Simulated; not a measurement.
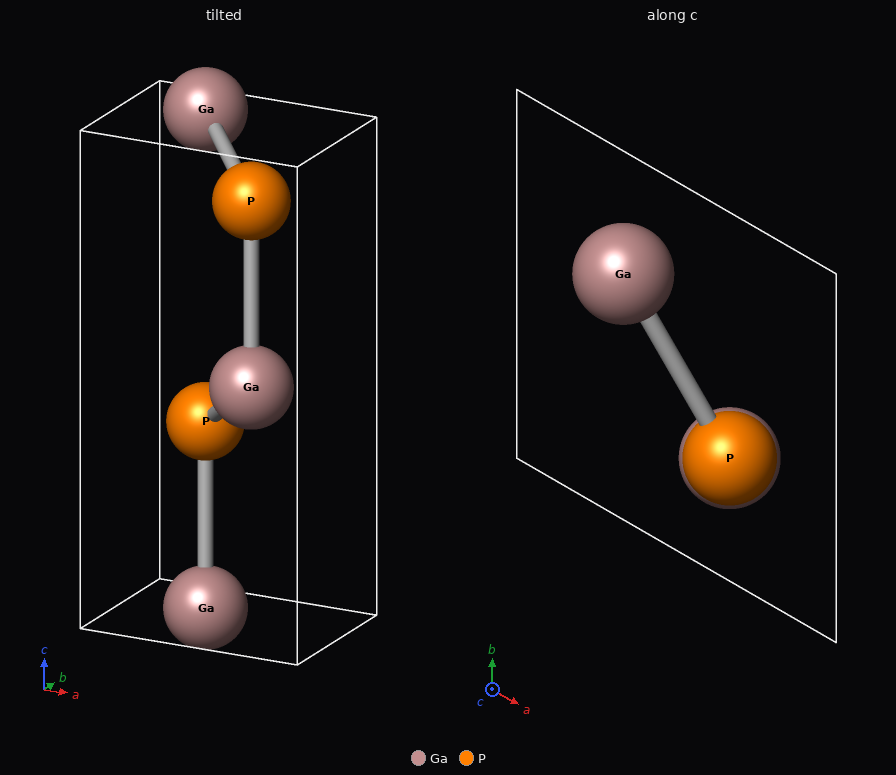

The image is a ball-and-stick drawing of a crystal, viewed slightly off an axis and along the c axis. The edges of the conventional unit cell are marked. Cell: a = 3.88 Å, b = 3.88 Å, c = 6.39 Å, α = 90.00°, β = 90.00°, γ = 120.00°.

Origin of the cell: a structure listed in the Materials Project. Earlier steps of the study may have refined or changed the cell and positions. The program was used for an electronic-structure calculation on it.

Question: Notes on the structure:

Answer: Its composition is GaP. Space group P6_3mc (No. 186), lattice primitive hexagonal. Prototype: wurtzite. It has 4 atoms to the cell (2 Ga, 2 P). Ga is surrounded by four P in a tetrahedral arrangement at about 2.4 Å. P sits among four Ga in a tetrahedral arrangement at about 2.4 Å. The bonds build a three-dimensional framework.

Results below were computed with DFT r2SCAN, scalar-relativistic, plane waves, PAW; the settings were an energy cutoff of 500 eV, k-point mesh 12×12×4, Gaussian smearing of 0.02 eV, no spin polarisation.

Question: Metal or not?

Answer: A semiconductor at this level, with a gap of 1.65 eV, direct.

Question: List the Bader charges.

Answer: Ga +0.91 e; P -0.91 e.

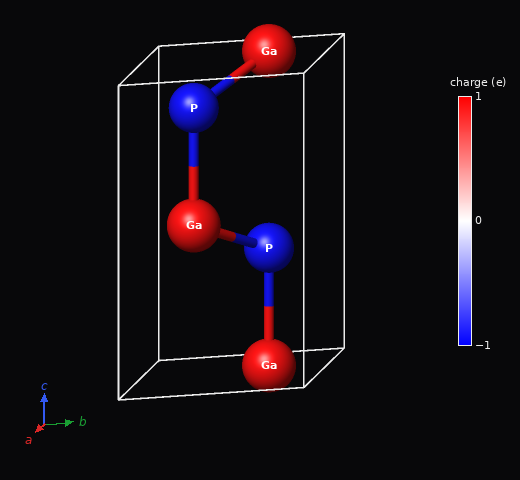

The atoms coloured by those charges. The run's cell of 4 atoms is drawn, so axes and origin can differ from the first picture.

Question: Is the structure relaxed at this level of theory?

Answer: No. All forces vanish to within 0.01 eV/Å. The pressure is -2.4 GPa, so the cell would contract.

Timing: the r2SCAN single point behind this (4 atoms in its input) took 4.9 min of wall time on one thread of AMD EPYC (Zen 3), with a peak memory of 0.65 GiB. Command: `dft run input.yaml --threads 1 --pin off --max-ram 2560MiB --backend cpu --events-out ev --progress --plain --runs-dir out`. The host was shared, and the program was a development build.
